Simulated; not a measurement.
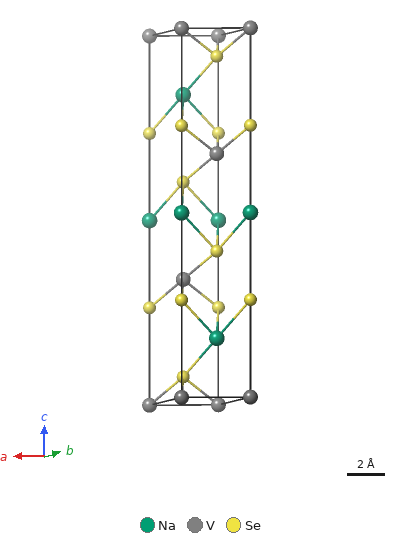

**Figure 1.** The input geometry (ball-and-stick view of the cell 3 times as large as that of the calculation, set on its symmetry axes, seen at an oblique angle). An atom can appear more than once, as a periodic image. Near neighbours in the periodic cell (some may lie outside the picture): Na has 6 Se at 2.94 Å; V has 6 Se at 2.59 Å; Se has 3 Na at 2.94 Å and 3 V at 2.59 Å.

**Single-point calculation, with input and output: NaVSe₂**

NaVSe₂ (4 atoms in the cell), computed with DFT, PBE, all-electron PAW with datasets made for the crystal, scalar-relativistic, spin-polarised.

The structure derives from a Materials Project entry. It belongs to a series of runs on one base structure; here: total moment held at 0 μB, datasets made for the crystal.

### The input
```yaml
crystal:
  lattice:
    - [1.8815272839, 1.0863002838, 6.7705448474]
    - [-1.8815272839, 1.0863002838, 6.7705448474]
    - [0.0, -2.1726005677, 6.7705448474]
  atoms:
    - { symbol: Na, position: [0.5, 0.5, 0.5] }
    - { symbol: V, position: [0.0, 0.0, 0.0] }
    - { symbol: Se, position: [0.2638869, 0.2638869, 0.2638869] }
    - { symbol: Se, position: [0.7361131, 0.7361131, 0.7361131] }
magnetization:
  spin_polarized: true
  initial_magnetization: 0.0
  spin_locking: { lock_magnetization: hard }
kpoints:
  mp_grid: { grid: [9, 9, 9] }
scf:
  occupations: { method: fermi_dirac, width: 0.05 }
  lower_state_search: "off"
hamiltonian:
  xc: pbe
  pseudopotentials: { kind: all_electron, datasets: crystal }
output:
  forces: true
  stress: true
  eigenvalues: false
```

Launched with:
```bash
dft run input.yaml --threads 2 --pin off --max-ram 6144MiB --backend cpu --events-out ev --progress --plain --runs-dir out
```

### Log
```
settings of this run that can trade accuracy for cost: output.eigenvalues: false. Do not mix this run's numbers with those of runs without the same settings; the input reference describes each key
basis.fft_grid_basis auto: the FFT boxes are laid along the combinations [[1, 0, -1], [0, 1, -1], [0, 0, 1]] of the cell's own vectors, 3.763, 3.763 and 7.111 Å long. The dense box has 24×24×45 points. Along the cell's own vectors, as sized, it would have 45×45×45, 3.52 times as many. Of the 12 symmetry operations that the crystal satisfies within crystal.symmetry.tolerance (time reversal apart; of a slab, those that keep its plane) the dense box along the cell's own vectors carries 12, and the one as laid loses 8 of those. basis.fft_grid_basis: typed keeps the cell's own vectors: state it where this run's energies or levels are differenced outside the engine with another run's, or held beside a run that keeps those vectors.
hamiltonian.pseudopotentials.datasets: crystal makes datasets for this crystal and solves the spheres of its atoms anew in each pass: cutoff 340.0 eV, the density's 1360.0 eV; recipe e7294a8c79d4.33, for an error of 0.50 meV an atom under PBE, 2.0 meV for the cell; an energy difference from a run of another recipe may be off by several times the error for the cell, under r2SCAN by more, where some 0.1 meV an atom stays at smaller errors; Na in spheres of 1.376 Å, 9 of its electrons in bands; V in spheres of 1.270 Å, 13 of its electrons in bands; Se in spheres of 1.318 Å, 16 of its electrons in bands
band count auto-derived: 34 (N_el = 54.0; filled up to band 27; 33 by the electrons, moments and atoms)
Engine: dft, aarch64-unknown-linux-gnu
Pseudopotentials: kind: all_electron
Pseudopotential: Na, paw, valence charge 9, recommended cutoff 340 eV (normal), crystal/all_electron/pbe/scalar/gaussian/Na, Koelling and Harmon's equation, gaussian nucleus
Pseudopotential: V, paw, valence charge 13, recommended cutoff 340 eV (normal), crystal/all_electron/pbe/scalar/gaussian/V, Koelling and Harmon's equation, gaussian nucleus
Pseudopotential: Se, paw, valence charge 16, recommended cutoff 340 eV (normal), crystal/all_electron/pbe/scalar/gaussian/Se, Koelling and Harmon's equation, gaussian nucleus
Functional definition: PBE
  parameter kappa = 0.804
  parameter beta = 0.06672455060314922
  exchange = pbe_x(kappa = kappa, mu = beta*pi^2/3)
  correlation = pbe_c(beta = beta)
Crystal: 4 atoms, lattice volume = 83.030 Å³
Basis set: ecut = 340 eV, 1191 PW (Γ), FFT grids on a1−a3, a2−a3, a3, exchange–correlation on 48×48×90 points (8 copies of the dense FFT grid, shifted against one another)
Bands: 34, of which v1, the nominal top of the filled ones, is band 27 counted from 1 (26 counted from 0)
Symmetry: 12 space group operations
Space group: R-3m (ITA 166), of the structure as read, at distance tolerance 4.4e-5 Å
k-points: 85 of 729
Non-local potential: Na, projectors of the file, l = 0: 2, l = 1: 2
Non-local potential: V, projectors of the file, l = 0: 2, l = 1: 2, l = 2: 2
Non-local potential: Se, projectors of the file, l = 0: 1, l = 1: 1, l = 2: 3
PAW form: soft (Blöchl's): semilocal exchange-correlation on the pseudo side does not see the compensation charge
PAW one-centre angular grid: Na, 110 points (default); XC on its mesh's 2019 points in the sphere
PAW one-centre angular grid: V, 590 points (default); XC on its mesh's 1919 points in the sphere
PAW one-centre angular grid: Se, 590 points (default); XC on its mesh's 1889 points in the sphere
Initial density: superposition of atomic densities (chi_scale 0.1, normalization cell, long waves kept (reshape's long-wave potential 0.13 eV rms))
Initial wavefunctions: pseudopotential atomic-orbital guess
Functional: x = pbe(κ = 0.804, μ = 0.2195149727645171), c = pbe(β = 0.06672455060314922)
iter 1 solved again at ethr=8.98e-3 eV; its pass at ethr=1.00e-1 eV (dr2=4.85e0 eV) is discarded
SCF iter   1: F=—  HF=-162507.151858 eV  |F-HF|=—  |Δ(HF+E_count)|=         —  Δρ=2.75e-2 (↑2.75e-2 ↓2.75e-2)  dr2=5.02e0  dr2_m=0.00e0  M=0.000 μB ∫|m|=0.000 μB  β_m=0.30  ethr=8.98e-3  ⟨swp⟩=3.2  Hψ=14060  notcnv=0
preconditioner: auto → Kerker (q_TF=auto, 2.540 Å⁻¹)  [metal: Δε(μ)=0.013 eV  Ē_g=7.904 eV  σ=0.050 eV  W_gap=0.07  n_scr=28 (ndim 8)  ℏωp=17.3 eV  f_vac=0.000  D(μ)=3.41/eV (n_scr^D=28)]
spin=Collinear: Kerker preconditioning applied to the charge; magnetization (m = ρ↑ − ρ↓) channel mixes plain (no charge-response kernel on spin).
SCF iter   2: F=—  HF=-162506.805053 eV  |F-HF|=—  |Δ(HF+E_count)|=   3.47e-1  Δρ=1.72e-2 (↑1.72e-2 ↓1.72e-2)  dr2=2.02e0  dr2_m=0.00e0  M=0.000 μB ∫|m|=0.000 μB  β_m=0.46  ethr=8.98e-3  ⟨swp⟩=2.7  Hψ=5879  notcnv=0  defer=1
SCF iter   3: F=—  HF=-162506.650943 eV  |F-HF|=—  |Δ(HF+E_count)|=   1.54e-1  Δρ=1.17e-2 (↑1.17e-2 ↓1.17e-2)  dr2=1.17e0  dr2_m=0.00e0  M=0.000 μB ∫|m|=0.000 μB  β_m=0.47  ethr=3.73e-3  ⟨swp⟩=3.3  Hψ=6169  notcnv=0  defer=9
SCF iter   4: F=—  HF=-162506.514553 eV  |F-HF|=—  |Δ(HF+E_count)|=   1.36e-1  Δρ=3.74e-3 (↑3.74e-3 ↓3.74e-3)  dr2=1.74e-1  dr2_m=0.00e0  M=0.000 μB ∫|m|=0.000 μB  β_m=0.62  ethr=2.17e-3  ⟨swp⟩=3.6  Hψ=7106  notcnv=0  defer=24
SCF iter   5: F=—  HF=-162506.490755 eV  |F-HF|=—  |Δ(HF+E_count)|=   2.38e-2  Δρ=2.05e-3 (↑2.05e-3 ↓2.05e-3)  dr2=5.46e-2  dr2_m=0.00e0  M=0.000 μB ∫|m|=0.000 μB  β_m=0.81  ethr=3.23e-4  ⟨swp⟩=4.0  Hψ=6488  notcnv=0  defer=32
SCF iter   6: F=—  HF=-162506.477979 eV  |F-HF|=—  |Δ(HF+E_count)|=   1.28e-2  Δρ=1.19e-3 (↑1.19e-3 ↓1.19e-3)  dr2=7.79e-3  dr2_m=0.00e0  M=0.000 μB ∫|m|=0.000 μB  β_m=0.80  ethr=1.01e-4  ⟨swp⟩=3.7  Hψ=6913  notcnv=0  defer=14
SCF iter   7: F=—  HF=-162506.480631 eV  |F-HF|=—  |Δ(HF+E_count)|=   2.65e-3  Δρ=1.03e-3 (↑1.03e-3 ↓1.03e-3)  dr2=6.17e-3  dr2_m=0.00e0  M=0.000 μB ∫|m|=0.000 μB  β_m=0.80  ethr=1.44e-5  ⟨swp⟩=3.4  Hψ=7397  notcnv=0  defer=2
SCF iter   8: F=—  HF=-162506.480966 eV  |F-HF|=—  |Δ(HF+E_count)|=   3.35e-4  Δρ=5.91e-4 (↑5.91e-4 ↓5.91e-4)  dr2=1.79e-3  dr2_m=0.00e0  M=0.000 μB ∫|m|=0.000 μB  β_m=0.88  ethr=1.14e-5  ⟨swp⟩=3.0  Hψ=5636  notcnv=0  defer=1
SCF iter   9: F=—  HF=-162506.480978 eV  |F-HF|=—  |Δ(HF+E_count)|=   1.24e-5  Δρ=5.68e-4 (↑5.68e-4 ↓5.68e-4)  dr2=7.88e-4  dr2_m=0.00e0  M=0.000 μB ∫|m|=0.000 μB  β_m=0.88  ethr=3.32e-6  ⟨swp⟩=2.0  Hψ=12253  notcnv=0
SCF iter  10: F=—  HF=-162506.482199 eV  |F-HF|=—  |Δ(HF+E_count)|=   1.22e-3  Δρ=1.40e-3 (↑1.40e-3 ↓1.40e-3)  dr2=7.68e-3  dr2_m=0.00e0  M=0.000 μB ∫|m|=0.000 μB  β_m=0.73  ethr=1.46e-6  ⟨swp⟩=4.0  Hψ=7210  notcnv=0
SCF iter  11: F=—  HF=-162506.480778 eV  |F-HF|=—  |Δ(HF+E_count)|=   1.42e-3  Δρ=1.28e-4 (↑1.28e-4 ↓1.28e-4)  dr2=9.91e-5  dr2_m=0.00e0  M=0.000 μB ∫|m|=0.000 μB  β_m=0.76  ethr=1.46e-6  ⟨swp⟩=4.0  Hψ=7136  notcnv=0
SCF iter  12: F=—  HF=-162506.480786 eV  |F-HF|=—  |Δ(HF+E_count)|=   7.65e-6  Δρ=8.57e-5 (↑8.57e-5 ↓8.57e-5)  dr2=6.30e-5  dr2_m=0.00e0  M=0.000 μB ∫|m|=0.000 μB  β_m=0.88  ethr=1.84e-7  ⟨swp⟩=2.0  Hψ=6081  notcnv=0
SCF iter  13: F=—  HF=-162506.480792 eV  |F-HF|=—  |Δ(HF+E_count)|=   5.93e-6  Δρ=5.86e-5 (↑5.86e-5 ↓5.86e-5)  dr2=3.52e-5  dr2_m=0.00e0  M=0.000 μB ∫|m|=0.000 μB  β_m=0.88  ethr=1.17e-7  ⟨swp⟩=3.0  Hψ=5753  notcnv=0
SCF iter  14: F=—  HF=-162506.480786 eV  |F-HF|=—  |Δ(HF+E_count)|=   5.78e-6  Δρ=3.65e-5 (↑3.65e-5 ↓3.65e-5)  dr2=1.20e-5  dr2_m=0.00e0  M=0.000 μB ∫|m|=0.000 μB  β_m=0.87  ethr=6.52e-8  ⟨swp⟩=3.0  Hψ=5493  notcnv=0
SCF iter  15: F=—  HF=-162506.480785 eV  |F-HF|=—  |Δ(HF+E_count)|=   7.23e-7  Δρ=1.27e-5 (↑1.27e-5 ↓1.27e-5)  dr2=1.22e-6  dr2_m=0.00e0  M=0.000 μB ∫|m|=0.000 μB  β_m=0.83  ethr=2.22e-8  ⟨swp⟩=2.9  Hψ=5587  notcnv=0
SCF iter  16: F=—  HF=-162506.480785 eV  |F-HF|=—  |Δ(HF+E_count)|=   1.05e-7  Δρ=9.20e-6 (↑9.20e-6 ↓9.20e-6)  dr2=5.15e-7  dr2_m=0.00e0  M=0.000 μB ∫|m|=0.000 μB  β_m=0.81  ethr=2.27e-9  ⟨swp⟩=3.0  Hψ=5643  notcnv=0
SCF iter  17: F=—  HF=-162506.480785 eV  |F-HF|=—  |Δ(HF+E_count)|=   2.73e-8  Δρ=6.14e-6 (↑6.14e-6 ↓6.14e-6)  dr2=2.06e-7  dr2_m=0.00e0  M=0.000 μB ∫|m|=0.000 μB  β_m=0.81  ethr=9.53e-10  ⟨swp⟩=3.7  Hψ=5880  notcnv=0
iter 18 solved again at ethr=2.32e-11 eV; its pass at ethr=3.81e-10 eV (dr2=1.25e-8 eV) is discarded
SCF iter  18: F=-162506.480785 eV  HF=-162506.480785 eV  |F-HF|=7.28e-10  |Δ(HF+E_count)|=   1.33e-8  Δρ=1.43e-6 (↑1.43e-6 ↓1.43e-6)  dr2=1.18e-8  dr2_m=0.00e0  M=0.000 μB ∫|m|=0.000 μB  ethr=2.32e-11  ⟨swp⟩=3.9  Hψ=11340  notcnv=0
SCF 1 converged in 18 iterations: F = -162506.480785 eV  dr2 = 1.18e-8
  Residual-converged pass: ⟨swp⟩=3.7  Hψ=6332  notcnv=0  reapply=1  max |occ|·‖R‖ = 6.6e-6 eV (tolerance 6.7e-6 eV)  dr2=1.16e-8  dr2_m=0.00e0  dr2_onsite=4.53e-9  max |Δocc| = 1.1e-10
  greatest PAW one-centre occupation: 0.999 electrons in one spin orbital (limit 2), on the Se atom at site 3 (counted from 0), in its partial waves of l = 2
```

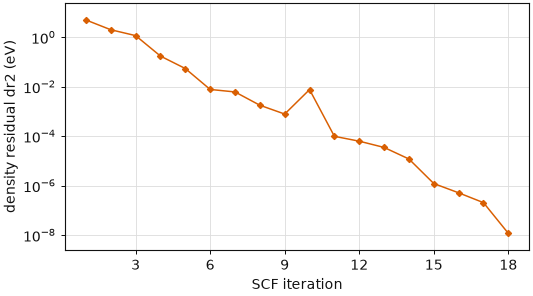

**Figure 2.** Convergence of the self-consistent field: density residual dr2 against the SCF iteration. The residual comes down, with one marked jump up, by a factor of about 10, at step 10.

```
SCF converged after 18 iterations
Stability checked in part: among states of this total moment the steps that led to this state did not find it unstable. No probe was made; neither looks for a lower state of another moment (fixed_total_moment; see scf.lower_state_search)
Magnetization: 0.0000 μB (27.0000 up, 27.0000 down)
Absolute magnetization: 0.0000 μB (∫|ρ↑−ρ↓|)
Spin contamination: 0.0000 ħ² per cell (⟨S²⟩ above its minimum at these occupations)
Per-site moments (μB) at R_I (Å): [(0.0, 1.2110680098510815), (0.0, 1.0685185348854271), (0.0, 1.0685185348854271), (0.0, 1.0685185348854271)]
Free energy (F): -162506.480785 eV
Harris-Foulkes:  -162506.480785 eV  (|F-HF|=7.28e-10)
Internal energy: -162506.445733 eV  (E = F + TS)
E sigma→0 (E₀):  -162506.463259 eV
Entropy (-TS):   -0.035052 eV (-8.763 meV/atom)
Past the cutoff: the bands carry plane waves up to 1.75 times it, of which those up to 1.5 times it add -0.000434 eV an atom, each by itself; the spheres take 0.000301 eV an atom off the energy for waves past 1.75 times it
By the cutoff:   a pressure is off by up to 0.007 GPa (1.2 times the spheres' own share and the shells' term, over an atom's volume, and 0.004 GPa: a bound that held against runs at twice the plane waves)
Past the cutoffs: a stress includes 0.0025 GPa for waves and charges beyond them, in addition to the slope of what the spheres take
In the spheres:  the bands' charges fall short by 3.4e-6 e at most (sound up to 1e-3)
Fermi energy:    9.506636 (↑ 9.506636, ↓ 9.506636) eV
--- Per-component energies (eV) ---
  E_band       = -1149.372321
  E_kinetic    = 433.523238
  E_local      = -5009.720634  (includes V_loc(G=0)·N_el)
  E_nonlocal   = -3388.332614
  E_hartree    = 2455.156199
  E_xc         = -216.478149
  E_vxc        = -281.089539  (∫ρ·V_xc dr)
  E_paw        = -169376.610136  (= ΣΔE_a)
  E_vpaw       = -15746.557090  (= ΣTr[D̂ρ^β])
  E_ewald      = -5336.474571
  E_smearing   = -0.035052  (= −TS)
  E_closure    = 17932.490936  (closes the sum)
  Σ components = -162506.480785   (vs F -162506.480785, Δ=0.00e0)
  The terms above E_closure are by the made datasets' own strengths, without shells solved beside the bands.
--- Forces (eV/Å), atoms counted from 1 ---
  atom   1  Na    -0.00000000     0.00000000    -0.00000000
  atom   2  V      0.00000000     0.00000000    -0.00000000
  atom   3  Se     0.00000000    -0.00000000     0.07925924
  atom   4  Se     0.00000000     0.00000000    -0.07925924
  max |Σ_I F_I| component: 5.78e-19 eV/Å
--- Stress (GPa, compression-positive) ---
       -3.679268       0.000000       0.000000
        0.000000      -3.679268      -0.000000
        0.000000      -0.000000       0.986606
  P = ⅓ Tr σ = -2.1240 GPa (-21.240 kbar)
settings of this run that can trade accuracy for cost: output.eigenvalues: false. Do not mix this run's numbers with those of runs without the same settings; the input reference describes each key
```

### Summary

```tsv
quantity	value
outcome	converged
space group (tolerance 0.01 Å)	R-3m (166)
electrons in bands (core shells apart)	54
free energy	−162506.4808 eV
Fermi energy	9.507 eV
net moment of the cell	0.00 μB
integrated absolute moment	0.00 μB
pressure	−2.12 GPa
largest force (length of the vector)	0.079 eV/Å
hardware	2 threads of Arm Neoverse N1, 24 GiB of memory available, shared host
wall time	93 s (CPU time 3 min)
peak memory	1.5 GiB
```
